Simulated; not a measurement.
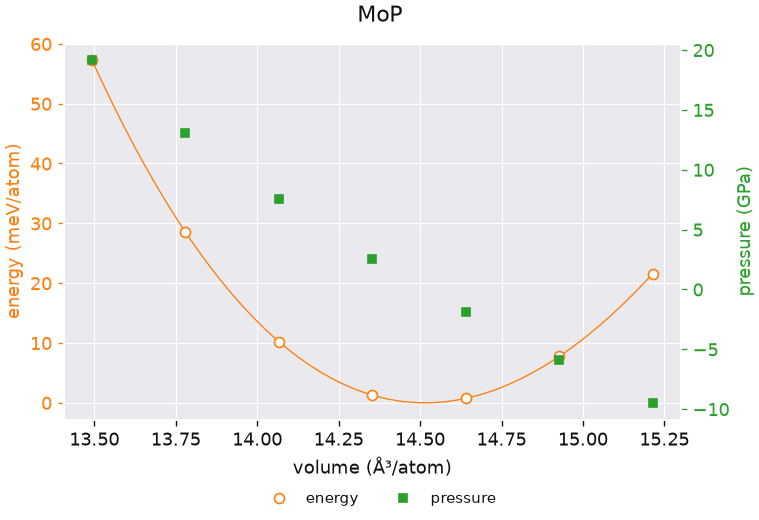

The plot gives the computed energy and pressure against volume for MoP, space group P-6m2 (No. 187).

Cell as given: a = 3.223 Å, b = 3.223 Å, c = 3.191 Å, α = 90.00°, β = 90.00°, γ = 120.00°; 2 atoms.

Method: plane-wave DFT, no spin polarisation; energies at scaled volumes of the given cell, shape and fractions fixed, counted from the fit's minimum, third-order Birch-Murnaghan fit. Level: PBE.

- k mesh: 10×10×8
- occupations: Fermi–Dirac
- smearing width: 0.05 eV
- potentials: built-in PAW
- wave cutoff: 420 eV
- density cutoff: 1680 eV

Give the values behind the plot as a table.

| volume (Å³/atom) | energy (meV/atom) | pressure (GPa) |
| --- | --- | --- |
| 13.49 | 57.33 | 19.19 |
| 13.78 | 28.56 | 13.04 |
| 14.07 | 10.23 | 7.52 |
| 14.35 | 1.27 | 2.56 |
| 14.64 | 0.75 | −1.89 |
| 14.93 | 7.78 | −5.89 |
| 15.21 | 21.60 | −9.47 |

Limits of the calculation: the atomic fractions, and in a volume scan the shape, are frozen while scaling, which makes layered, chain and framework solids too stiff.

A run of the PBE equation of state behind this (2 atoms in its input) took 15 s (wall time) on one thread of Intel Xeon at 2.3 GHz. The host was shared, so the time is rough. The program was a development build.
